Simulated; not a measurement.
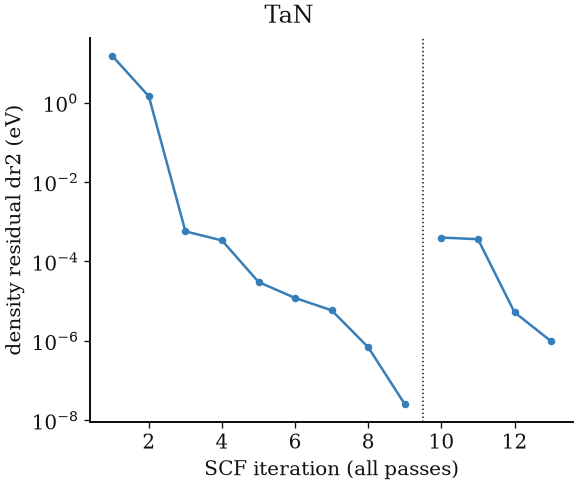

The plot shows the SCF iterations of a calculation: density residual dr2. The dotted line parts a first SCF on fewer bands from the closing SCF on all bands, which starts from the first one's density. The starting density is a sum of atomic densities corrected by a trained network.

TaN (2 atoms in the cell), run with an electronic-structure code.

```
crystal:
  lattice:
    - [0.0, 4.0792524, 4.0792524]
    - [4.0792524, 0.0, 4.0792524]
    - [4.0792524, 4.0792524, 0.0]
  atoms:
    - { symbol: Ta, position: [0.5, 0.5, 0.5] }
    - { symbol: "N", position: [0.0, 0.0, 0.0] }
basis:
  ecutwfc: 420
kpoints:
  mp_grid: { grid: [16, 16, 16] }
hamiltonian:
  xc: pbesol
scf:
  occupations: { method: fermi_dirac, width: 0.15 }
  max_iter: 50
output:
  forces: true
  eigenvalues: true
  stress: true
```

Launched with:
```bash
dft run input.yaml --threads 1 --pin off --max-ram 3072MiB --backend cpu --events-out ev --progress --plain --runs-dir out
```

How did this run end?

Answer. It was still iterating, at step 13, when the time limit ended it. There are 2 passes, of 9 and 4 iterations. In pass 2, the residual is still falling at the last step (down to 10⁻⁶).

Read the residual at the first and at the last step drawn.

Answer. It starts near 20 and ends near 10⁻⁶ eV.

What lies behind the failure?

Answer. The input holds a fault, a lattice typed in bohr: crystal.lattice set to [[0.0, 4.0792524, 4.0792524], [4.0792524, 0.0, 4.0792524], [4.0792524, 4.0792524, 0.0]]. The plot doesn't show it to be the cause; the time allowed was short.

The run behind this (2 atoms in its input) was stopped at its time limit after 50 s of wall time on one thread of Intel Xeon at 2.5 GHz (Skylake/Cascade Lake), with a peak memory of 0.59 GiB. The host was shared, and the program was a development build.
